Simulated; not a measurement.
## Electronic structure of ZrS (slab) in real space

```xyz
10
Lattice="3.6530 0.0000 0.0000 0.0000 3.6530 0.0000 0.0000 0.0000 25.3323" Properties=species:S:1:pos:R:3 pbc="T T T"
Zr    1.8265    1.8265    7.7773
S     0.0000    0.0000    7.2542
Zr    0.0000    0.0000   10.0047
S     1.8265    1.8265   10.1610
Zr    1.8265    1.8265   12.6662
S     0.0000    0.0000   12.6662
Zr    0.0000    0.0000   15.3276
S     1.8265    1.8265   15.1713
Zr    1.8265    1.8265   17.5550
S     0.0000    0.0000   18.0781
```

The calculation used an electronic-structure code, DFT PBEsol, scalar-relativistic, plane waves, PAW.

The density is the valence pseudo-density of a PAW calculation; it isn't the true density close to the nuclei.

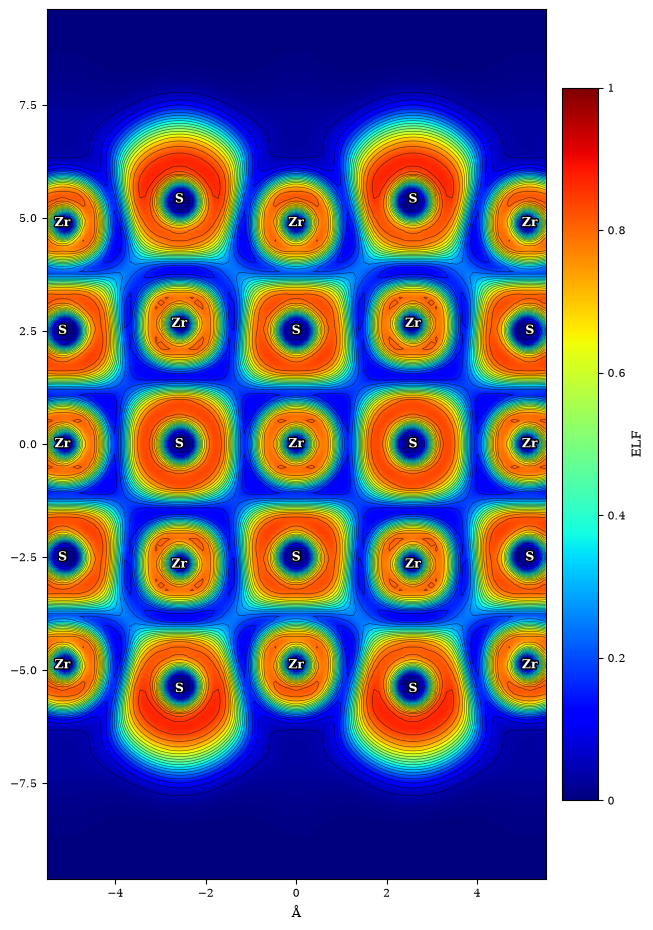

Figure 1. Electron localisation function on the (11̄0) plane of the calculation cell, a cut from vacuum to vacuum.

Read the bonding off the picture.

The plane passes through Zr and S nuclei. Zr–S (2.38 Å): the ELF peaks at about 0.80 in the valence shell of S, 0.7 Å from its nucleus, and is about 0.30 at the midpoint: no localised pair shows between them. Zr–S (2.51 Å): the ELF peaks at about 0.85 in the valence shell of S, 0.8 Å from its nucleus, and is about 0.25 at the midpoint; no localised pair shows between them. Zr–S (2.58 Å): the ELF peaks at about 0.85 in the valence shell of S, 0.8 Å from its nucleus, and is about 0.25 at the midpoint: no shared electron pair shows on this line. Zr–S (2.64 Å): the ELF peaks at about 0.85 in the valence shell of S, 0.8 Å from its nucleus, and is about 0.25 at the midpoint; no shared electron pair shows on this line. Zr–S (2.75 Å): the ELF peaks at about 0.80 in the valence shell of S, 0.8 Å from its nucleus, and is about 0.25 at the midpoint: no shared electron pair shows on this line. The features right at Zr lie inside the PAW spheres, where the map follows smoothed inner orbitals and isn't to be read closely.

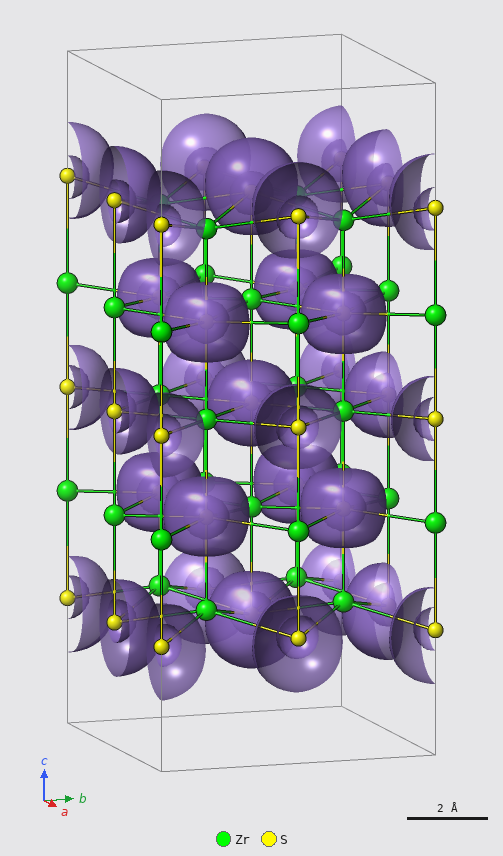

Figure 2. Isosurface of the ELF at 0.7 (purple), seen slightly off an axis. Only the valence region is drawn (cores and ρ < 0.01 e/Å³ removed). Sticks mark near contacts.

Describe the localisation domains.

The surface consists of five regions wrapped around S (the valence shell of each), counted in one cell of 10 atoms. Counts are for one cell; the picture repeats the cell along the surface.

Metal or insulator at this level of theory?

It has no gap at the Fermi level at this level of theory.

Time and hardware: a run of the PBEsol relaxation behind this (10 atoms in its input) took 9.4 min of wall time on one thread of Intel Xeon at 2.5 GHz (Skylake/Cascade Lake), with a peak memory of 0.67 GiB. Launch command: `dft run input.yaml --threads 1 --pin off --max-ram 2560MiB --backend cpu --events-out ev --progress --plain --runs-dir out`. The host was shared, and the program was a development build.
